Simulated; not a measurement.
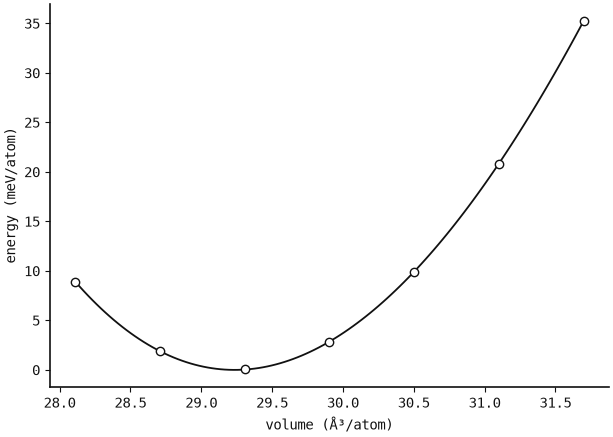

The picture above shows the energy against volume for Sb, space group P2_1/m (No. 11).

Structure:
```
Sb
1.0
     3.12240    0.00000    0.00000
     0.00000    4.34752    0.00000
    -0.03891    0.00000    4.40585
Sb
2
Direct
  0.01139 0.25000 0.24117
  0.98861 0.75000 0.75883
```

Calculation: plane-wave DFT, no spin polarisation; energies at scaled volumes of the given cell, shape and fractions fixed, counted from the fit's minimum, third-order Birch-Murnaghan fit. Level: HSE06.

```tsv
setting	value
k mesh	6×4×4
occupations	Fermi–Dirac
smearing width	0.05 eV
potentials	built-in PAW
wave cutoff	420 eV
density cutoff	1680 eV
```

This calculation gives: equilibrium volume 29.23 Å³/atom and bulk modulus 62.0 GPa.

Now the level changes from HSE06 to PBEsol. The second calculation uses k mesh 9×6×6. What happens?

The equilibrium volume falls from 29.23 to 28.73 Å³/atom (−1.7 %) and the bulk modulus falls from 62.0 to 60.8 GPa (−1.9 %).

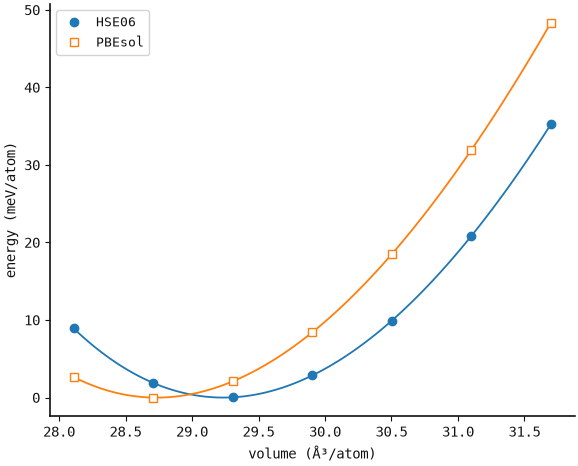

The two results together.

For both, limits of the calculation: shape and atomic fractions are frozen while scaling, which makes layered, chain and framework solids too stiff.

V0 and the bulk modulus come from third-order Birch–Murnaghan fits.

Timing: 16 timed runs behind this (inputs of 2 atoms) took 5.4 s to 2.2 min of wall time each (median 15 s), on 1 to 2 threads of AMD EPYC 7R13 (Zen 3) or Intel Xeon at 2.3 GHz, plus one NVIDIA H100 GPU for 7 of the runs. The hosts were shared with other jobs. The program was a development build.
